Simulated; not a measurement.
## RbBi2: geometry relaxation

- system: RbBi2 (6 atoms in the cell)
- method: DFT r2SCAN, scalar-relativistic, plane waves, PAW, no spin polarisation

The structure derives from a Materials Project entry. Figures and captions count atoms from 1; the log counts them from 0 in places.

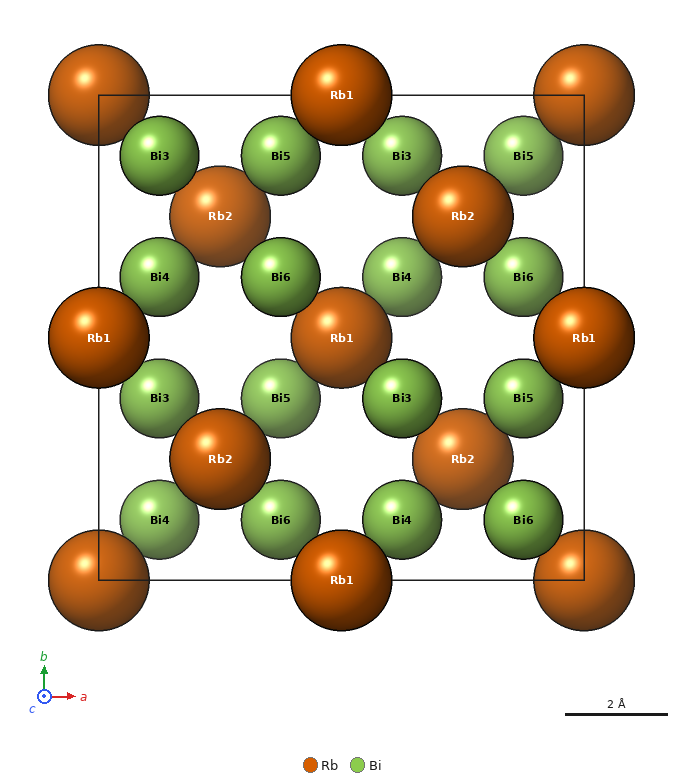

Fig. 1: The input geometry (spheres-only view of the cell 4 times as large as that of the calculation, set on its symmetry axes, along the c axis; atoms are numbered from 1 in the order of the input). An atom can appear more than once, as a periodic image.

## Summary

- outcome: converged
- space group (tolerance 0.01 Å): Fd-3m (227)
- electrons treated: 78
- free energy: −56202.6295 eV
- Fermi energy: 8.341 eV
- gap on the k-point mesh: none (metallic)
- pressure: −0.02 GPa
- final volume: 221.38 Å³
- largest force (length of the vector) at the end: under 0.001 eV/Å
- final cell: a = 6.790 Å, b = 6.790 Å, c = 6.790 Å, α = 60.00°, β = 60.00°, γ = 60.00°
- hardware: 4 threads of Intel Xeon @ 2.50GHz (Skylake/Cascade Lake), 189 GiB of memory available, shared host
- wall time: 28 s (CPU time 95 s)
- peak memory: 1.2 GiB

Spin–orbit coupling is left out, which matters for Bi.

## The input
```yaml
crystal:
  lattice:
    - [0.0, 4.8013942094, 4.8013942094]
    - [4.8013942094, 0.0, 4.8013942094]
    - [4.8013942094, 4.8013942094, 0.0]
  atoms:
    - { symbol: Rb, position: [0.5, 0.5, 0.5] }
    - { symbol: Rb, position: [0.75, 0.75, 0.75] }
    - { symbol: Bi, position: [0.625, 0.125, 0.125] }
    - { symbol: Bi, position: [0.125, 0.125, 0.125] }
    - { symbol: Bi, position: [0.125, 0.125, 0.625] }
    - { symbol: Bi, position: [0.125, 0.625, 0.125] }
basis:
  ecutwfc: 500
kpoints:
  mp_grid: { grid: [6, 6, 6] }
hamiltonian:
  xc: r2scan
scf:
  occupations: { method: gaussian, width: 0.1 }
output:
  forces: true
  stress: true
  eigenvalues: true
relax:
  adjacent_minimum: "off"
  f_tol: 0.005
  max_steps: 80
  cell: { stress_tol: 0.05 }
```

Run as:
```bash
dft run input.yaml --threads 4 --pin off --max-ram 10240MiB --backend cpu --events-out ev --progress --plain --runs-dir out
```

## Log
```
Engine: dft, x86_64-unknown-linux-gnu
Pseudopotentials: kind: paw
Pseudopotential: Rb, paw, valence charge 9, recommended cutoff 500 eV (meta_gga), Rb.paw
Pseudopotential: Bi, paw, valence charge 15, recommended cutoff 500 eV (meta_gga), Bi.paw
Functional definition: r2SCAN
  parameter k0 = 0.174
  parameter k1 = 0.065
  parameter a1 = 4.9479
  exchange = r2scan_x(k0 = k0, k1 = k1, a1 = a1)
  correlation = r2scan_c
Crystal: 6 atoms, lattice volume = 221.377 Å³
Basis set: ecut = 500 eV, 5601 PW (Γ), exchange–correlation on 200×200×200 points (64 copies of the dense FFT grid, shifted against one another)
Bands: 47, of which v1, the nominal top of the filled ones, is band 39 counted from 1 (38 counted from 0)
Symmetry: 48 space group operations
Space group: Fd-3m (ITA 227), of the structure as read, at distance tolerance 6.0e-5 Å
k-points: 16 of 216
Non-local potential: Rb, projectors of the file, l = 0: 3, l = 1: 2, l = 2: 2
Non-local potential: Bi, projectors of the file, l = 0: 2, l = 1: 2, l = 2: 2, l = 3: 2
PAW form: soft (Blöchl's): semilocal exchange-correlation on the pseudo side does not see the compensation charge
PAW frozen core: Rb, regenerated for the run's functional (the file was generated under x = pbe(κ = 0.804, μ = 0.2195149727645171), c = pbe(β = 0.06672455060314922))
PAW frozen core: Bi, regenerated for the run's functional (the file was generated under x = pbe(κ = 0.804, μ = 0.2195149727645171), c = pbe(β = 0.06672455060314922))
PAW one-centre angular grid: Rb, 302 points (default); XC on 160 Gauss nodes
PAW one-centre angular grid: Bi, 590 points (default); XC on 160 Gauss nodes
Initial density: superposition of atomic densities (neutral atoms: chi_scale 0, normalization atom), corrected by the library's trained network
Initial wavefunctions: pseudopotential atomic-orbital guess
Functional: x = r2scan, c = r2scan; τ floored in thin density (d = 2e-4 eV/Å³)
SCF iter   1: F=—  HF=-56202.598391 eV  |F-HF|=—  |Δ(HF+E_count)|=         —  Δρ=3.19e-3  dr2=2.35e-2  dr2_τ=2.88e-3  ethr=1.77e-3  ⟨swp⟩=9.2  Hψ=3638  notcnv=0  defer=4
preconditioner: auto → Resta (q_TF=auto, 2.293 Å⁻¹)  ε∞=2.9  [insulator: Δε(μ)=0.746 eV  Ē_g=10.537 eV  σ=0.100 eV  W_gap=1.00  n_scr=58 (ndim 8)  ℏωp=14.6 eV  f_vac=0.007  D(μ)=0.00/eV (n_scr^D=0)  ε∞_Penn≈2.9]
SCF iter   2: F=—  HF=-56202.628042 eV  |F-HF|=—  |Δ(HF+E_count)|=   2.97e-2  Δρ=1.69e-3  dr2=7.15e-3  dr2_τ=3.54e-4  ethr=3.01e-5  ⟨swp⟩=2.0  Hψ=1220  notcnv=0  defer=38
SCF iter   3: F=—  HF=-56202.629436 eV  |F-HF|=—  |Δ(HF+E_count)|=   1.39e-3  Δρ=3.34e-4  dr2=3.19e-4  dr2_τ=2.13e-5  ethr=9.17e-6  ⟨swp⟩=2.0  Hψ=957  notcnv=0  defer=38
SCF iter   4: F=—  HF=-56202.629547 eV  |F-HF|=—  |Δ(HF+E_count)|=   1.11e-4  Δρ=6.50e-5  dr2=1.15e-5  dr2_τ=1.33e-6  ethr=4.09e-7  ⟨swp⟩=2.0  Hψ=957  notcnv=0  defer=38
SCF iter   5: F=—  HF=-56202.629466 eV  |F-HF|=—  |Δ(HF+E_count)|=   8.08e-5  Δρ=1.23e-5  dr2=4.13e-7  dr2_τ=2.33e-8  ethr=1.48e-8  ⟨swp⟩=2.1  Hψ=1333  notcnv=0  defer=38
SCF iter   6: F=-56202.629467 eV  HF=-56202.629467 eV  |F-HF|=6.40e-9  |Δ(HF+E_count)|=   4.42e-7  Δρ=2.04e-6  dr2=1.46e-8  dr2_τ=5.35e-10  ethr=1.28e-10  ⟨swp⟩=12.2  Hψ=4103  notcnv=0
SCF 1 converged in 6 iterations: F = -56202.629467 eV  dr2 = 1.46e-8
  greatest PAW one-centre occupation: 0.986 electrons in one spin orbital (limit 2), on the Bi atom at site 4 (counted from 0), in its partial waves of l = 2
relax step   1: F+E_penalty+E_count = -56202.62946657 eV  Δ(F+E_penalty+E_count) = +0.000e0 eV  max|allowed force component| = 1.079e-17 eV/Å  Δτ_max = 0.0000 Å  P = -0.018 GPa  Ω = 221.377 Å³  (6 SCF iters, dr2 threshold 1.00e-7 eV, accepted)
Initial density: handed on by an earlier stage of this run
Initial wavefunctions: pseudopotential atomic-orbital guess (no wavefunctions were taken with the density)
iter 1 solved again at ethr=1.97e-8 eV; its pass at ethr=3.10e-3 eV (dr2=1.54e-5 eV) is discarded
SCF iter   1: F=—  HF=-56202.629537 eV  |F-HF|=—  |Δ(HF+E_count)|=         —  Δρ=2.05e-6  dr2=1.52e-8  dr2_τ=5.96e-10  ethr=1.97e-8  ⟨swp⟩=4.3  Hψ=6170  notcnv=0
preconditioner: auto → Resta (q_TF=auto, 2.293 Å⁻¹)  ε∞=2.9  [insulator: Δε(μ)=0.691 eV  Ē_g=10.552 eV  σ=0.100 eV  W_gap=1.00  n_scr=58 (ndim 8)  ℏωp=14.6 eV  f_vac=0.010  D(μ)=0.00/eV (n_scr^D=0)  ε∞_Penn≈2.9]
SCF iter   2: F=—  HF=-56202.629467 eV  |F-HF|=—  |Δ(HF+E_count)|=   7.03e-5  Δρ=1.31e-6  dr2=5.69e-9  dr2_τ=9.62e-11  ethr=1.94e-11  ⟨swp⟩=3.0  Hψ=1417  notcnv=0
SCF iter   3: F=—  HF=-56202.629467 eV  |F-HF|=—  |Δ(HF+E_count)|=   3.89e-9  Δρ=2.31e-7  dr2=1.93e-10  dr2_τ=2.03e-11  ethr=7.29e-12  ⟨swp⟩=2.0  Hψ=1024  notcnv=0
SCF iter   4: F=-56202.629467 eV  HF=-56202.629467 eV  |F-HF|=2.91e-11  |Δ(HF+E_count)|=  2.33e-10  Δρ=5.88e-8  dr2=7.36e-12  dr2_τ=6.03e-13  ethr=1.00e-12  ⟨swp⟩=8.0  Hψ=3519  notcnv=0
SCF 2 converged in 4 iterations: F = -56202.629467 eV  dr2 = 7.36e-12
  greatest PAW one-centre occupation: 0.986 electrons in one spin orbital (limit 2), on the Bi atom at site 5 (counted from 0), in its partial waves of l = 2
relax step   2: F+E_penalty+E_count = -56202.62946657 eV  Δ(F+E_penalty+E_count) = -3.172e-9 eV  max|allowed force component| = 1.850e-17 eV/Å  Δτ_max = 0.0000 Å  P = -0.018 GPa  Ω = 221.377 Å³  stress off target by 1.77e-2 GPa  SCF on the basis re-selected at this cell (its energy is not comparable with the rows above)  (4 SCF iters)
```

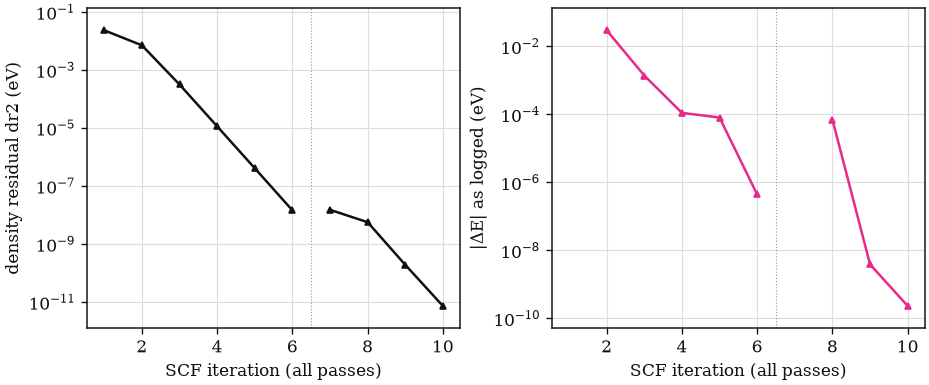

Fig. 2: Convergence of the self-consistent field: density residual dr2 and size of the energy change against the SCF iteration. The dotted lines part the SCF passes of the relaxation: geometry steps, rejected trials and re-solves on a re-selected basis. The passes take 6 and 4 iterations.

```
basis re-selected at this cell: Δ(F+E_penalty+E_count) = -3.172e-9 eV, ΔP = +0.000 GPa vs the last step (what re-selecting the basis moved, of the pressure what is left beyond the Pulay correction that the steps carried, after the strain that the cell walked since its last selection, with what the two solves' SCF thresholds leave and, on support functions, any second-order correction that the steps lacked; it is no measure of the basis error at this ecutwfc). This SCF's stress stands 1.77e-2 GPa from its target on what of the cell is left free (relax.cell.stress_tol is 5.00e-2 GPa) and its largest allowed force component is 1.85e-17 eV/Å (relax.f_tol is 5.00e-3 eV/Å): within both
SCF converged after 4 iterations
Free energy (F): -56202.629467 eV
Harris-Foulkes:  -56202.629467 eV  (|F-HF|=2.91e-11)
Internal energy: -56202.629467 eV  (E = F + TS)
E sigma→0 (E₀):  -56202.629467 eV
Entropy (-TS):   -0.000000 eV (-0.000 meV/atom)
Fermi energy:    8.341005 eV
--- Per-component energies (eV) ---
  E_band       = -666.596370
  E_kinetic    = 1592.081529
  E_local      = -7820.490827  (includes V_loc(G=0)·N_el)
  E_nonlocal   = 2586.593397
  E_hartree    = 2550.684170
  E_xc         = -811.693488
  E_vxc        = -927.158674  (∫ρ·V_xc dr)
  E_paw        = -48025.230727  (= ΣΔE_a)
  E_vpaw       = -1259.273389  (= ΣTr[D̂ρ^β])
  E_aug_tail   = -0.001124  (compensation charges beyond the density's cutoff)
  E_vtau       = 60.284317  (kinetic-family band-sum trace: ∫τ·v_τ [+ j·A + Jᵃ·Aᵃ] dr)
  E_ewald      = -6277.780730
  E_core_change = 3.208334  (= ΣΔE_core)
  E_smearing   = -0.000000  (= −TS)
  E_closure    = 0.000000  (closes the sum)
  Σ components = -56202.629467   (vs F -56202.629467, Δ=0.00e0)
--- Forces (eV/Å), atoms counted from 1 ---
  atom   1  Rb     0.00000000     0.00000000     0.00000000
  atom   2  Rb     0.00000000    -0.00000000     0.00000000
  atom   3  Bi    -0.00000000     0.00000000    -0.00000000
  atom   4  Bi    -0.00000000    -0.00000000     0.00000000
  atom   5  Bi    -0.00000000     0.00000000     0.00000000
  atom   6  Bi    -0.00000000     0.00000000     0.00000000
  max |Σ_I F_I| component: 2.78e-17 eV/Å
--- Stress (GPa, compression-positive) ---
       -0.017732      -0.000000       0.000000
       -0.000000      -0.017732      -0.000000
       -0.000000      -0.000000      -0.017732
  P = ⅓ Tr σ = -0.0177 GPa (-0.177 kbar)
--- Band table (eV; the first three rows and the last of 16) ---
  k-point 0: bands = ["-20.4871", "-20.4519", "-15.2543", "-15.1788", "-15.1788", "-15.1788", "-15.1678", "-15.1678", "-15.0331", "-15.0331", "-15.0331", "-15.0105", "-15.0105", "-15.0105", "-14.9912", "-14.9912", "-14.9912", "-14.9806", "-14.9806", "-14.9110", "-14.9110", "-14.9110", "-4.6007", "-4.1265", "-4.1265", "-4.1265", "-3.9889", "-3.9889", "-3.9889", "-1.6380", "-1.6380", "-1.6380", "3.0167", "5.0467", "5.0467", "5.0467", "5.9845", "5.9845", "9.9118", "11.2702", "11.2702", "11.2702", "12.2197", "12.2197", "12.2197", "12.5376", "12.5376"]
  k-point 1: bands = ["-20.4853", "-20.4537", "-15.2446", "-15.1747", "-15.1738", "-15.1738", "-15.1569", "-15.1569", "-15.0361", "-15.0303", "-15.0303", "-15.0207", "-15.0118", "-15.0118", "-14.9948", "-14.9948", "-14.9912", "-14.9821", "-14.9821", "-14.9240", "-14.9240", "-14.9110", "-4.5861", "-4.1353", "-4.1353", "-4.1192", "-3.9812", "-3.9812", "-3.9168", "-1.9240", "-1.6589", "-1.6589", "3.3961", "5.1237", "5.1942", "5.1942", "6.1183", "6.1183", "10.2800", "10.4283", "10.4283", "11.3000", "11.4115", "11.8066", "12.3407", "12.3407", "12.4076"]
  k-point 2: bands = ["-20.4810", "-20.4579", "-15.2260", "-15.1704", "-15.1704", "-15.1569", "-15.1180", "-15.1180", "-15.0646", "-15.0277", "-15.0264", "-15.0264", "-15.0216", "-15.0216", "-15.0010", "-15.0010", "-14.9912", "-14.9841", "-14.9841", "-14.9534", "-14.9534", "-14.9110", "-4.5802", "-4.1501", "-4.1501", "-4.0343", "-3.9690", "-3.9690", "-3.7528", "-2.4955", "-1.6993", "-1.6993", "3.9078", "5.4556", "5.4556", "5.7813", "6.6248", "6.6248", "8.9886", "8.9886", "9.4289", "10.9824", "11.3617", "11.5412", "12.2551", "12.2551", "12.6820"]
  k-point 15: bands = ["-20.4694", "-20.4694", "-15.1730", "-15.1730", "-15.1397", "-15.1397", "-15.0872", "-15.0872", "-15.0732", "-15.0732", "-15.0338", "-15.0338", "-15.0186", "-15.0186", "-15.0049", "-15.0049", "-14.9950", "-14.9950", "-14.9834", "-14.9834", "-14.9558", "-14.9558", "-4.3268", "-4.3268", "-4.1040", "-4.1040", "-3.9421", "-3.9421", "-3.3107", "-3.3107", "-1.7620", "-1.7620", "5.1927", "5.1927", "6.2077", "6.2077", "7.4260", "7.4260", "7.7486", "7.7486", "9.2172", "9.2172", "11.2563", "11.2563", "12.3658", "12.3658", "12.6758"]
--- Relaxed structure (1 steps of the walk, 1 accepted, 1 SCFs on fresh bases) ---
  F+E_penalty+E_count = -56202.62946657 eV   max|allowed force component| = 1.850e-17 eV/Å   (the final SCF, on the basis selected at the relaxed cell)
  cell:  # Å, volume = 221.3768 Å³
    - [0.0, 4.8013942094, 4.8013942094]
    - [4.8013942094, 0.0, 4.8013942094]
    - [4.8013942094, 4.8013942094, 0.0]
  atoms:
    - { symbol: Rb, position: [0.5, 0.5, 0.5] }
    - { symbol: Rb, position: [0.75, 0.75, 0.75] }
    - { symbol: Bi, position: [0.6250000000000001, 0.125, 0.12499999999999994] }
    - { symbol: Bi, position: [0.125, 0.125, 0.125] }
    - { symbol: Bi, position: [0.125, 0.125, 0.6250000000000001] }
    - { symbol: Bi, position: [0.125, 0.6250000000000001, 0.12499999999999994] }
```

## Trajectory as extended XYZ (Å, eV, eV/Å), 2 frames, from step=1 to step=2
```
6
Lattice="0.0000 4.8014 4.8014 4.8014 0.0000 4.8014 4.8014 4.8014 0.0000" Properties=species:S:1:pos:R:3:forces:R:3 step=1 energy=-56202.62947 pressure_GPa=-0.02
Rb    4.8014    4.8014    4.8014    0.0000   0.0000   0.0000
Rb    7.2021    7.2021    7.2021    0.0000   0.0000   0.0000
Bi    1.2003    3.6010    3.6010    0.0000   0.0000   0.0000
Bi    1.2003    1.2003    1.2003    0.0000   0.0000   0.0000
Bi    3.6010    3.6010    1.2003    0.0000   0.0000   0.0000
Bi    3.6010    1.2003    3.6010    0.0000   0.0000   0.0000
6
Lattice="0.0000 4.8014 4.8014 4.8014 0.0000 4.8014 4.8014 4.8014 0.0000" Properties=species:S:1:pos:R:3:forces:R:3 step=2 energy=-56202.62947 pressure_GPa=-0.02
Rb    4.8014    4.8014    4.8014    0.0000   0.0000   0.0000
Rb    7.2021    7.2021    7.2021    0.0000   0.0000   0.0000
Bi    1.2003    3.6010    3.6010    0.0000   0.0000   0.0000
Bi    1.2003    1.2003    1.2003    0.0000   0.0000   0.0000
Bi    3.6010    3.6010    1.2003    0.0000   0.0000   0.0000
Bi    3.6010    1.2003    3.6010    0.0000   0.0000   0.0000
```

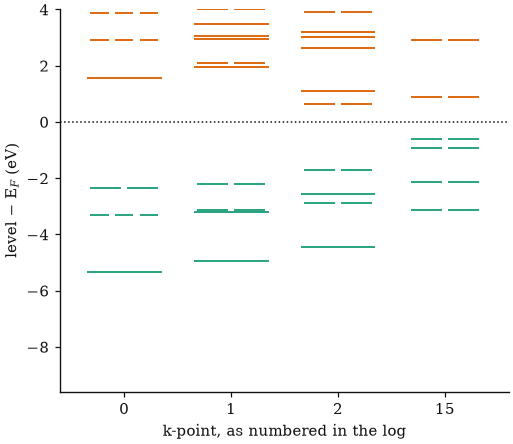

Fig. 3: Kohn–Sham levels near the Fermi level (dotted) at the few k-points that the log prints; levels within 0.02 eV of each other stand side by side. The system is metallic on the full mesh.
